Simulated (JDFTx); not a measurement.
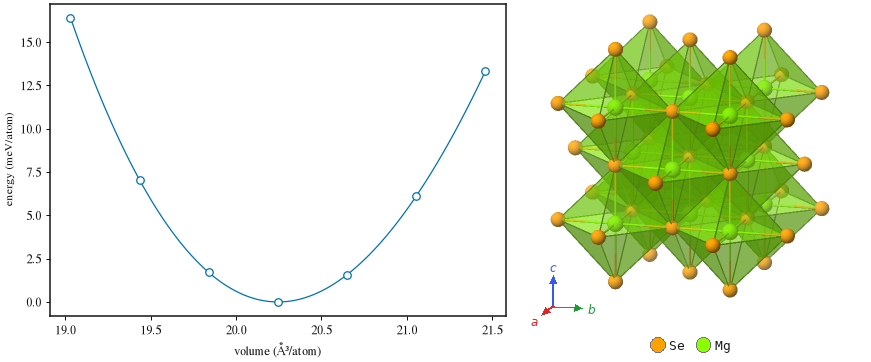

The plot gives the computed energy against volume for MgSe, space group Fm-3m (No. 225). The conventional cell is drawn beside the plot.

Starting cell:
```cif
data_structure
_symmetry_space_group_name_H-M 'P 1'
_symmetry_Int_Tables_number 1
_cell_length_a 3.8544
_cell_length_b 3.8544
_cell_length_c 3.8544
_cell_angle_alpha 60.000
_cell_angle_beta 60.000
_cell_angle_gamma 60.000
_cell_volume 40.49
loop_
_atom_site_label
_atom_site_type_symbol
_atom_site_fract_x
_atom_site_fract_y
_atom_site_fract_z
_atom_site_occupancy
Se1 Se 0.50000 0.50000 0.50000 1
Mg1 Mg 0.00000 0.00000 0.00000 1
```

Computed with JDFTx 1.7.0 (patched build): plane-wave DFT, no spin polarisation; energies at scaled volumes of the given cell, shape and fractions fixed, counted from the fit's minimum, third-order Birch-Murnaghan fit. Level: PBEsol.

| setting | value |
| --- | --- |
| k mesh | 8×8×8 |
| occupations | Fermi–Dirac |
| smearing width | 0.05 eV |
| potentials | PseudoDojo SR PBEsol 0.4.1 standard |
| wave cutoff | 1170 eV |
| density cutoff | 9361 eV |

This calculation gives: equilibrium volume 20.25 Å³/atom and bulk modulus 64.8 GPa.

Now Se is replaced by O on all its sites, which gives MgO in the same structure. The second calculation uses wave cutoff 1142.878 eV and k mesh 11×11×11. What happens?

The equilibrium volume falls from 20.25 to 9.35 Å³/atom (−54 %) and the bulk modulus rises from 64.8 to 157.4 GPa (+143 %).

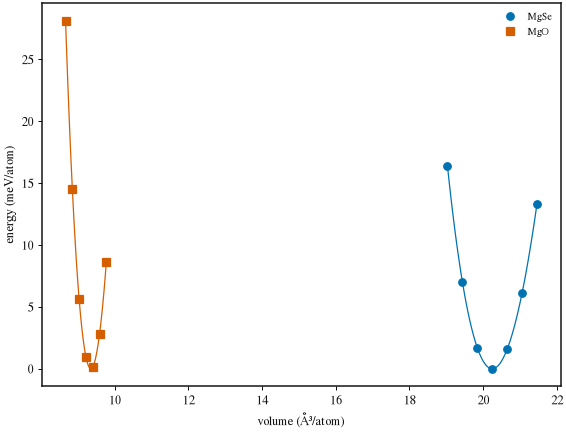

The two results together.

V0 and the bulk modulus come from third-order Birch–Murnaghan fits.
